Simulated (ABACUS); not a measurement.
**Band-structure run of Mg2Ge (part 1 of 2)**

The run: band-structure run of Mg2Ge (Fm-3m, 3 atoms in the cell). Method and program: Kohn-Sham DFT of a periodic cell, PBEsol, PseudoDojo NC SR 0.4.1 PBEsol standard, no spin polarisation (ABACUS 3.10.1).

The structure derives from an entry of the Crystallography Open Database. It belongs to a series of runs on one base structure; here: bands on the converged density.

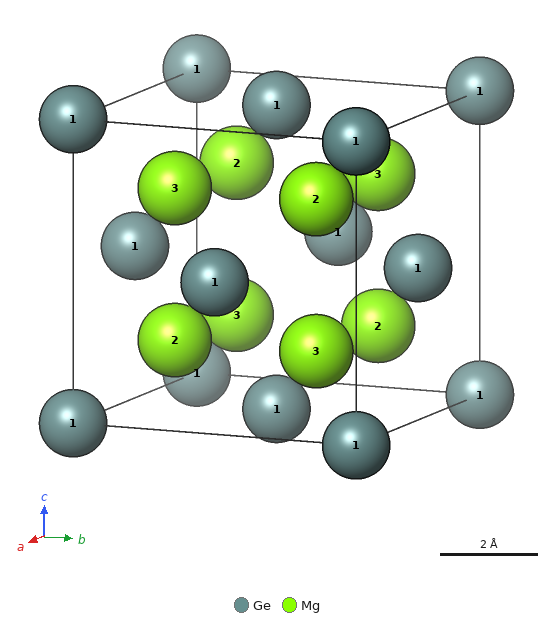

Figure 1. The input geometry (spheres-only view of the cell 4 times as large as that of the calculation, set on its symmetry axes, seen slightly off an axis; atoms are numbered from 1 in the order of the input).

Results in brief

| quantity | value |
| --- | --- |
| outcome | converged |
| space group (tolerance 0.01 Å) | Fm-3m (225) |
| electrons treated | 34 |
| Fermi energy of the self-consistent step | 7.199 eV |
| gap on the band path | 0.08 eV |
| hardware | 4 threads of Intel Xeon (Sapphire Rapids), 16 GiB of memory available, shared host |

Input file
```
INPUT_PARAMETERS
suffix              Mg2Ge
calculation         nscf
basis_type          pw
pseudo_dir          ./
symmetry            -1
dft_functional      pbesol
ecutwfc             84.0
pseudo_rcut         10
nspin               1
nbands              27
ks_solver           dav
smearing_method     fd
smearing_sigma      0.00367493
scf_thr             1e-08
scf_nmax            100
mixing_type         broyden
mixing_beta         0.7
init_chg            file
pw_diag_thr         1e-07
out_band            1
kpar                4
```

File STRU
```
ATOMIC_SPECIES
Ge 72.6300 Ge.upf
Mg 24.3050 Mg.upf

LATTICE_CONSTANT
1.8897261246

LATTICE_VECTORS
0.0000000000 3.1890000000 3.1890000000
3.1890000000 0.0000000000 3.1890000000
3.1890000000 3.1890000000 0.0000000000

ATOMIC_POSITIONS
Direct

Ge
0.0
1
0.0000000000 0.0000000000 0.0000000000 1 1 1

Mg
0.0
2
0.7500000000 0.7500000000 0.7500000000 1 1 1
0.2500000000 0.2500000000 0.2500000000 1 1 1
```

File KPT
```
K_POINTS
12
Line
0.00000000 0.00000000 0.00000000 10 // G
0.50000000 0.00000000 0.50000000 10 // X
0.50000000 0.25000000 0.75000000 10 // W
0.37500000 0.37500000 0.75000000 10 // K
0.00000000 0.00000000 0.00000000 10 // G
0.50000000 0.50000000 0.50000000 10 // L
0.62500000 0.25000000 0.62500000 10 // U
0.50000000 0.25000000 0.75000000 10 // W
0.50000000 0.50000000 0.50000000 10 // L
0.37500000 0.37500000 0.75000000 1 // K
0.62500000 0.25000000 0.62500000 10 // U
0.50000000 0.00000000 0.50000000 1 // X
```

Launch command:
```bash
OMP_NUM_THREADS=1 mpirun -np 4 abacus > log
```

Output
```
ABACUS v3.10.1

               Atomic-orbital Based Ab-initio Computation at UStc

 ------------------------------------------------------------------------------------

 READING GENERAL INFORMATION
                           global_out_dir = OUT.Mg2Ge/
                           global_in_card = INPUT
                               pseudo_dir = ./
                              orbital_dir =
                                    DSIZE = 4
                                    GSIZE = 1

 READING UNITCELL INFORMATION
                                    ntype = 2
                  lattice constant (Bohr) = 1.88973
              lattice constant (Angstrom) = 1

 READING ATOM TYPE 1
                               atom label = Ge
                      L=0, number of zeta = 1
                      L=1, number of zeta = 1
                      L=2, number of zeta = 1
             number of atom for this type = 1

 READING ATOM TYPE 2
                               atom label = Mg
                      L=0, number of zeta = 1
                      L=1, number of zeta = 1
                      L=2, number of zeta = 1
             number of atom for this type = 2

                        TOTAL ATOM NUMBER = 3
DIRECT COORDINATES
    atom                   x                   y                   z     mag                  vx                  vy                  vz
taud_Ge1            0.0000000000        0.0000000000        0.0000000000  0.0000        0.0000000000        0.0000000000        0.0000000000
taud_Mg1            0.7500000000        0.7500000000        0.7500000000  0.0000        0.0000000000        0.0000000000        0.0000000000
taud_Mg2            0.2500000000        0.2500000000        0.2500000000  0.0000        0.0000000000        0.0000000000        0.0000000000

                          Volume (Bohr^3) = 437.714
                             Volume (A^3) = 64.8624

 Lattice vectors: (Cartesian coordinate: in unit of a_0)
                   +0              +3.189              +3.189
               +3.189                  +0              +3.189
               +3.189              +3.189                  +0
 Reciprocal vectors: (Cartesian coordinate: in unit of 2 pi/a_0)
            -0.156789           +0.156789           +0.156789
            +0.156789           -0.156789           +0.156789
            +0.156789           +0.156789           -0.156789
 The esolver type has been set to : ksdft_pw

                PAO radial cut off (Bohr) = 10

 Read in pseudopotential file is Ge.upf
                     pseudopotential type = NC
          exchange-correlation functional = PBESOL
                 nonlocal core correction = 1
                        valence electrons = 14
                                     lmax = 2
                           number of zeta = 3
                     number of projectors = 6
                           L of projector = 0
                           L of projector = 0
                           L of projector = 1
                           L of projector = 1
                           L of projector = 2
                           L of projector = 2
                PAO radial cut off (Bohr) = 10

 Read in pseudopotential file is Mg.upf
                     pseudopotential type = NC
          exchange-correlation functional = PBESOL
                 nonlocal core correction = 0
                        valence electrons = 10
                                     lmax = 1
                           number of zeta = 3
                     number of projectors = 4
                           L of projector = 0
                           L of projector = 0
                           L of projector = 1
                           L of projector = 1
     initial pseudo atomic orbital number = 19

 SETUP THE ELECTRONS NUMBER
            electron number of element Ge = 14
      total electron number of element Ge = 14
            electron number of element Mg = 10
      total electron number of element Mg = 20
            AUTOSET number of electrons:  = 34
                           occupied bands = 17
                                   NBANDS = 27
                                   NLOCAL = 27

%%%%%%%%%%%%%%%%%%%%%%%%%%%%%%%%%%%%%%%%%%%%%%%%%%%%%%%%%%%%%%%%%%%%%%%%%%%%%%%%%%%%%%%%%%%%%%%%%%%%%%%%%%
 Warning: the number of valence electrons in pseudopotential > 4 for Ge: [Ar] 3d10 4s2 4p2
 Warning: the number of valence electrons in pseudopotential > 2 for Mg: [Ne] 3s2
 Pseudopotentials with additional electrons can yield (more) accurate outcomes, but may be less efficient.
 If you're confident that your chosen pseudopotential is appropriate, you can safely ignore this warning.
%%%%%%%%%%%%%%%%%%%%%%%%%%%%%%%%%%%%%%%%%%%%%%%%%%%%%%%%%%%%%%%%%%%%%%%%%%%%%%%%%%%%%%%%%%%%%%%%%%%%%%%%%%

 SETUP THE PLANE WAVE BASIS
 energy cutoff for charge/potential (unit:Ry) = 336
            fft grid for charge/potential = [ 50, 50, 50 ]
                        fft grid division = [ 1, 1, 1 ]
        big fft grid for charge/potential = [ 50, 50, 50 ]
                                     nbxx = 125000
                                     nrxx = 125000

 SETUP PLANE WAVES FOR CHARGE/POTENTIAL
                    number of plane waves = 45671
                         number of sticks = 1675

 PARALLEL PW FOR CHARGE/POTENTIAL
     PROC   COLUMNS(POT)             PW
        1           1675          45671
 --------------- sum -------------------
        1           1675          45671
                            number of |g| = 416
                                  max |g| = 30.3843
                                  min |g| = 0

----------- Double Check Mixing Parameters Begin ------------
mixing_type: broyden
mixing_beta: 0.7
mixing_gg0: 1
mixing_gg0_min: 0.1
mixing_ndim: 8
----------- Double Check Mixing Parameters End ------------

 SETUP K-POINTS
                                    nspin = 1
                                   nkstot = 102
K-POINTS DIRECT COORDINATES
 KPOINTS    DIRECT_X    DIRECT_Y    DIRECT_Z  WEIGHT
       1  0.00000000  0.00000000  0.00000000  1.0000
       2  0.05000000  0.00000000  0.05000000  1.0000
       3  0.10000000  0.00000000  0.10000000  1.0000
       4  0.15000000  0.00000000  0.15000000  1.0000
       5  0.20000000  0.00000000  0.20000000  1.0000
       6  0.25000000  0.00000000  0.25000000  1.0000
       7  0.30000000  0.00000000  0.30000000  1.0000
       8  0.35000000  0.00000000  0.35000000  1.0000
       9  0.40000000  0.00000000  0.40000000  1.0000
      10  0.45000000  0.00000000  0.45000000  1.0000
      11  0.50000000  0.00000000  0.50000000  1.0000
      12  0.50000000  0.02500000  0.52500000  1.0000
      13  0.50000000  0.05000000  0.55000000  1.0000
      14  0.50000000  0.07500000  0.57500000  1.0000
      15  0.50000000  0.10000000  0.60000000  1.0000
      16  0.50000000  0.12500000  0.62500000  1.0000
      17  0.50000000  0.15000000  0.65000000  1.0000
      18  0.50000000  0.17500000  0.67500000  1.0000
      19  0.50000000  0.20000000  0.70000000  1.0000
      20  0.50000000  0.22500000  0.72500000  1.0000
      21  0.50000000  0.25000000  0.75000000  1.0000
      22  0.48750000  0.26250000  0.75000000  1.0000
      23  0.47500000  0.27500000  0.75000000  1.0000
      24  0.46250000  0.28750000  0.75000000  1.0000
      25  0.45000000  0.30000000  0.75000000  1.0000
      26  0.43750000  0.31250000  0.75000000  1.0000
      27  0.42500000  0.32500000  0.75000000  1.0000
      28  0.41250000  0.33750000  0.75000000  1.0000
      29  0.40000000  0.35000000  0.75000000  1.0000
      30  0.38750000  0.36250000  0.75000000  1.0000
[... 72 further k points ...]

           k-point number in this process = 26
       minimum distributed K point number = 25

[... K-POINTS CARTESIAN COORDINATES: 26 rows ...]

[... K-POINTS DIRECT COORDINATES: 26 rows ...]

 SETUP PLANE WAVES FOR WAVE FUNCTIONS
     energy cutoff for wavefunc (unit:Ry) = 84
              fft grid for wave functions = [ 50, 50, 50 ]
                    number of plane waves = 6855
                         number of sticks = 475

 PARALLEL PW FOR WAVE FUNCTIONS
     PROC   COLUMNS(POT)             PW
        1            475           6855
 --------------- sum -------------------
        1            475           6855

 SETUP NONLOCAL PSEUDOPOTENTIALS IN PLANE WAVE BASIS
 Ge non-local projectors:
 projector 1 L=0
 projector 2 L=0
 projector 3 L=1
 projector 4 L=1
 projector 5 L=2
 projector 6 L=2
 Mg non-local projectors:
 projector 1 L=0
 projector 2 L=0
 projector 3 L=1
 projector 4 L=1
      TOTAL NUMBER OF NONLOCAL PROJECTORS = 34

 Init Non-Local PseudoPotential table :
 Init Non-Local-Pseudopotential done.

                                     npwx = 5769

 Make real space PAO into reciprocal space.
       max mesh points in Pseudopotential = 1001
     dq(describe PAO in reciprocal space) = 0.01
                                    max q = 1104

 number of pseudo atomic orbitals for Ge is 3
WARNING: norm of atomic wavefunction # 3 of atomic type Ge is 0.99981, renormalized

 number of pseudo atomic orbitals for Mg is 3
WARNING: norm of atomic wavefunction # 3 of atomic type Mg is 0.999803, renormalized

 -------------------------------------------
 NONSELF-CONSISTENT
 -------------------------------------------
                                 init_chg = file
 try to read charge from file
 Read in the charge density: OUT.Mg2Ge//Mg2Ge-CHARGE-DENSITY.restart

 PW ALGORITHM --------------- ION=   1  ELEC=   1--------------------------------
```
